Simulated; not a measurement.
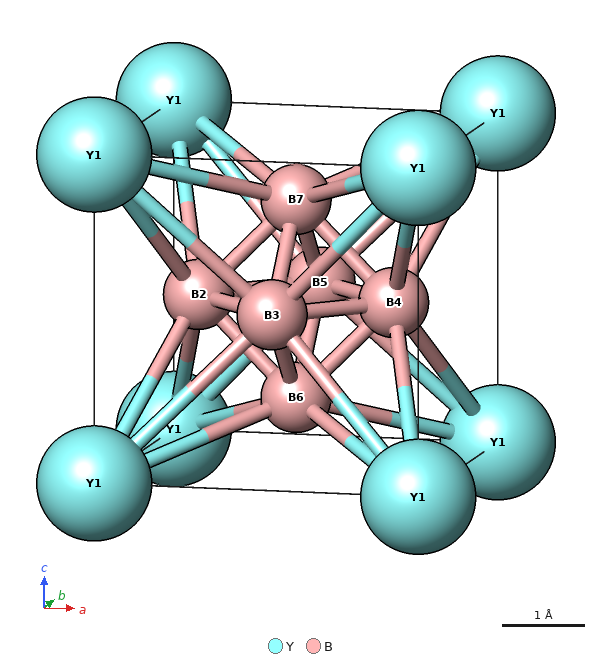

The starting point is solid YB6 (set up in Pm-3m). A ball-and-stick model of the cell of the calculation, seen slightly off an axis.

Computed with DFT r2SCAN, scalar-relativistic, plane waves, PAW. (plane-wave cutoff 500 eV; k-point mesh 10 × 10 × 10; occupations gaussian; smearing width 0.1 eV; no spin polarisation)

The variant: The volume is changed by +6.0 %. The atoms are relaxed in that cell.

Input
```yaml
crystal:
  lattice:
    - [4.1693460956, 0.0, 0.0]
    - [0.0, 4.1693460956, 0.0]
    - [0.0, 0.0, 4.1693460956]
  atoms:
    - { symbol: "Y", position: [0.0, 0.0, 0.0] }
    - { symbol: B, position: [0.1993283923, 0.5, 0.5] }
    - { symbol: B, position: [0.5, 0.1993283923, 0.5] }
    - { symbol: B, position: [0.8006716077, 0.5, 0.5] }
    - { symbol: B, position: [0.5, 0.8006716077, 0.5] }
    - { symbol: B, position: [0.5, 0.5, 0.1993283923] }
    - { symbol: B, position: [0.5, 0.5, 0.8006716077] }
basis:
  ecutwfc: 500
kpoints:
  mp_grid: { grid: [10, 10, 10] }
hamiltonian:
  xc: r2scan
scf:
  occupations: { method: gaussian, width: 0.1 }
output:
  forces: true
  stress: true
  eigenvalues: true
relax:
  adjacent_minimum: "off"
  f_tol: 0.01
  max_steps: 30
```

Command:
```bash
dft run input.yaml --threads 2 --pin off --max-ram 5120MiB --backend cpu --events-out ev --progress --plain --runs-dir out
```

**Predict the response.**

It costs 18.0 meV per atom. Pressure: 0.0 GPa before, −9.4 GPa after. It is metallic before and after. Cell: a = b = c 4.089 → 4.169 Å (+2.0 %). Volume +6.0 %. No atom moves by more than 0.005 Å relative to the cell. Near-neighbour distances before and after: B–Y 3.004 → 3.064 Å, B–B 1.627 → 1.666 Å, B–B 1.741 → 1.770 Å. The space group stays Pm-3m (No. 221).

Drawn alike, the variant:

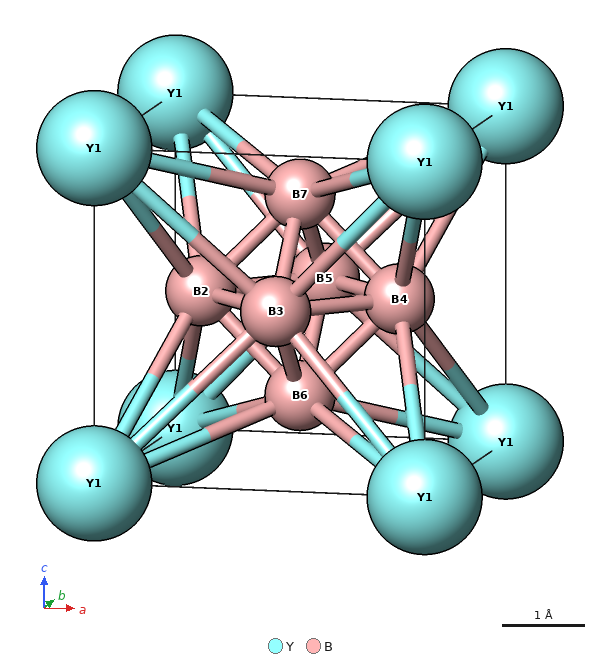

Wall time of the runs with 7 atoms in the input: r2SCAN relaxation, 22 s; r2SCAN single point, 43 s. They ran on 2 threads of Arm Neoverse V1. The times give a sense of scale, and aren't a controlled comparison. The hosts were shared with other jobs. The program was a development build.
